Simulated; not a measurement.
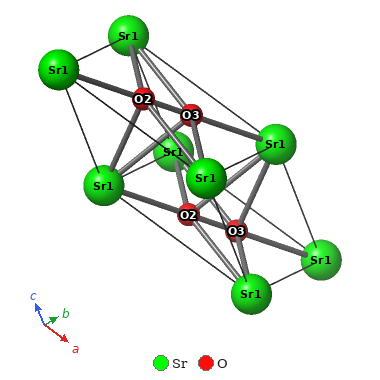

The system is SrO2 (I4/mmm, No. 139; 3 atoms in the cell); the picture shows the reference structure. The energy is mapped over a free internal coordinate and the cell. The first coordinate is: shift of O2 along [0 0 1] of the conventional cell, Cartesian (0 0 1), its symmetry partners moved as symmetry demands (measured in the relaxed cell); the second: c/a of the conventional cell at fixed volume. Nothing is relaxed (all other coordinates fixed). The grid has 7 × 7 points. At 8 points there is no value (left out of the scan, as a rule where atoms come close). Points are written as (first, second). Energies are in meV/atom, from the lowest grid point. The band gap closes in part of the range. Level of theory: DFT PBE, scalar-relativistic, plane waves, PAW. Settings: cutoff 520 eV, k-mesh 10×10×10, gaussian smearing 0.05 eV, no spin polarisation.

Its coordinates:

```yaml
crystal:
  lattice:
    - [-1.78151, 1.78151, 3.40713]
    - [1.78151, -1.78151, 3.40713]
    - [1.78151, 1.78151, -3.40713]
  atoms:
    - { symbol: Sr, position: [0.00000, 0.00000, 0.00000] }
    - { symbol: O, position: [0.38976, 0.38976, 0.00000] }
    - { symbol: O, position: [0.61024, 0.61024, 0.00000] }
```

Range: shift of O2 along [0 0 1] of the conventional cell, Cartesian (0 0 1), its symmetry partners moved as symmetry demands (measured in the relaxed cell) from −0.400 to 0.400 Å; c/a of the conventional cell at fixed volume from 1.664 to 2.161.

Q: Predict the map.

A: The lowest grid point is at (0.000 Å, 1.912). The highest grid point, (0.267 Å, 1.747), lies 4640 meV/atom above the lowest.

| second ↓, first → | −0.400 | −0.267 | −0.133 | 0.000 | 0.133 | 0.267 | 0.400 |
| --- | --- | --- | --- | --- | --- | --- | --- |
| 2.161 | 840 | 652 | 340 | 70 | 188 | 1970 | – |
| 2.078 | 819 | 610 | 283 | 33 | 242 | 2318 | – |
| 1.995 | 802 | 571 | 231 | 9 | 325 | 2742 | – |
| 1.912 | 792 | 535 | 186 | 0 | 443 | 3257 | – |
| 1.830 | 794 | 504 | 152 | 10 | 602 | 3881 | – |
| 1.747 | 817 | 484 | 132 | 45 | 809 | 4640 | – |
| 1.664 | 868 | 481 | 135 | 111 | 1077 | – | – |

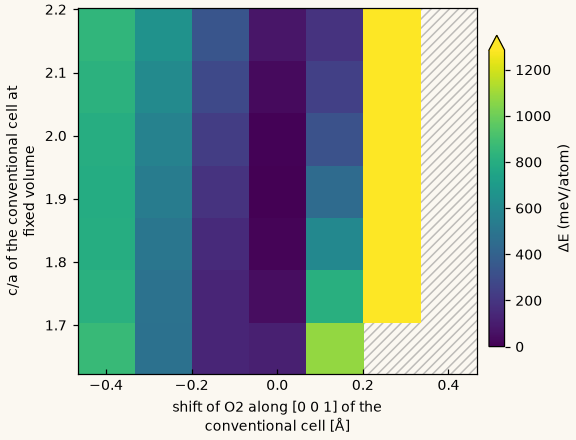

Drawn: one coloured cell a grid point, one colour for all values above the top of the scale, hatched blanks where no value was computed.

Each point was launched as `dft run input.yaml --threads 1 --pin off --max-ram 2048MiB --backend cpu --events-out ev --progress --plain --runs-dir out`. Time for the 41 points that were run: 3.8 min on 1 thread of Arm Neoverse V1 (shared host).
